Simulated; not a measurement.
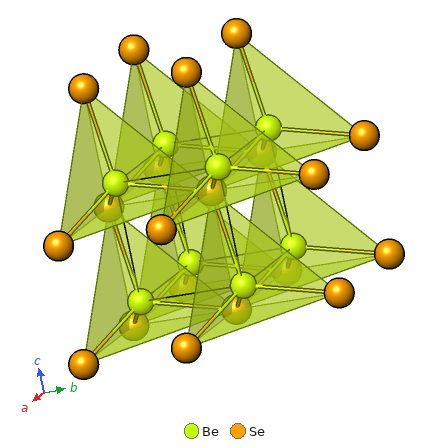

System: BeSe, space group F-43m (No. 216). The picture shows the cell.

The given structure:
```yaml
crystal:
  lattice:
    - [0.00000, 2.56449, 2.56449]
    - [2.56449, 0.00000, 2.56449]
    - [2.56449, 2.56449, 0.00000]
  atoms:
    - { symbol: Be, position: [0.00000, 0.00000, 0.00000] }
    - { symbol: Se, position: [0.75000, 0.75000, 0.75000] }
```

How it was computed, with an electronic-structure code: plane-wave density functional theory, PAW datasets, fixed occupations: proper piezoelectric stress tensor with relaxed ions (rows x y z of polarisation, columns xx yy zz yz xz xy, engineering shears) from finite strains and Berry phases. Level: PBEsol, no spin polarisation.

```json
{"setting": "PAW set", "value": "soft_2"}
{"setting": "wave cutoff", "value": "420 eV"}
{"setting": "k mesh", "value": "12×12×12"}
```

Describe the result: the piezoelectric tensor e in Voigt notation.

The largest components, equal in size at 0.196 C/m², are e14, e25 and e36. Three components exceed 1 % of the largest: e14 = 0.196, e25 = 0.196, e36 = 0.196 C/m².

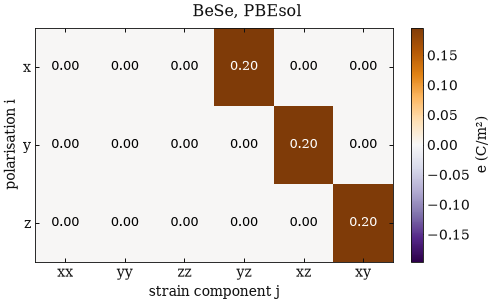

Time and hardware: the PBEsol elastic-constant run behind this (2 atoms in its input) took 43 s of wall time on 4 threads of Arm Neoverse V1, with a peak memory of 0.62 GiB. Command: `dft run input.yaml --threads 4 --pin off --max-ram 9216MiB --backend cpu --events-out ev --progress --plain --runs-dir out`. The host was shared, and the program was a development build.
